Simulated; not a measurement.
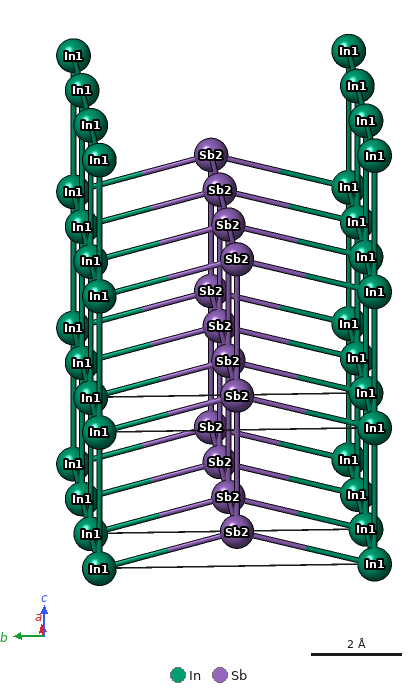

Reference structure: a symmetric starting cell of InSb. Style: ball-and-stick. Shown: the cell of the calculation, repeated 3 × 1 × 3 with one cell outlined, from a free direction.

Theory: DFT PBEsol, scalar-relativistic, plane waves, PAW. Settings: plane-wave cutoff 420 eV; k-point mesh 14 × 8 × 14; occupations gaussian; smearing width 0.1 eV; no spin polarisation.

Now this is done to it. The cell is strained by +9.5 % along [1 2 0], +5.4 % roughly along a, −1.5 % along c (volume +13.7 %) and atoms are displaced by 0.03 Å relative to the cell: In1 0.03 Å along +c, Sb2 0.03 Å along −c. No relaxation follows. The starting cell wasn't computed here and needn't be at equilibrium, so the pressure needn't be due to the change alone.

Input file:
```yaml
crystal:
  lattice:
    - [3.2156171714, 0.0309620933, 0.0]
    - [0.062574933, 6.7120528575, 0.0]
    - [0.0, 0.0, 3.0910699782]
  atoms:
    - { symbol: In, position: [0.0, 0.0, 1.0070789144] }
    - { symbol: Sb, position: [0.0, 0.5, 0.2429210856] }
basis:
  ecutwfc: 420
kpoints:
  mp_grid: { grid: [14, 8, 14] }
hamiltonian:
  xc: pbesol
scf:
  occupations: { method: gaussian, width: 0.1 }
output:
  forces: true
  stress: true
  eigenvalues: true
```

**What is the effect?**

The pressure is −5.4 GPa (not all of it need come from the change, since the unchanged cell can be under pressure at this level too). The principal stresses (compression positive) are −4.2 GPa along c, −5.2 GPa along a, −6.6 GPa along b. The largest forces, 0.08 eV/Å, act on In1 and Sb2; on Sb2 it points along −c. Among the bonded contacts that change: In–Sb 3.176 → 3.434 Å, In–In 3.041 → 3.216 Å, Sb–Sb 3.041 → 3.216 Å, Sb–Sb 3.139 → 3.091 Å. The space group (tolerance 0.01 Å) goes from Pmm2 (No. 25) to P2 (No. 3).

Drawn alike, the variant:

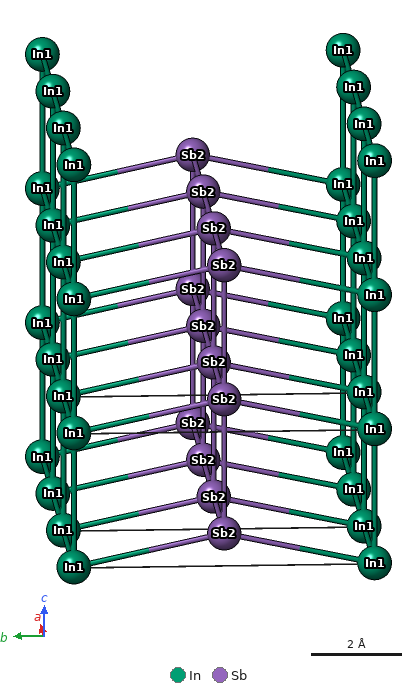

Time and hardware: the PBEsol single point behind this (2 atoms in its input) took 59 s of wall time on one thread (processor not recorded). The program was a development build.
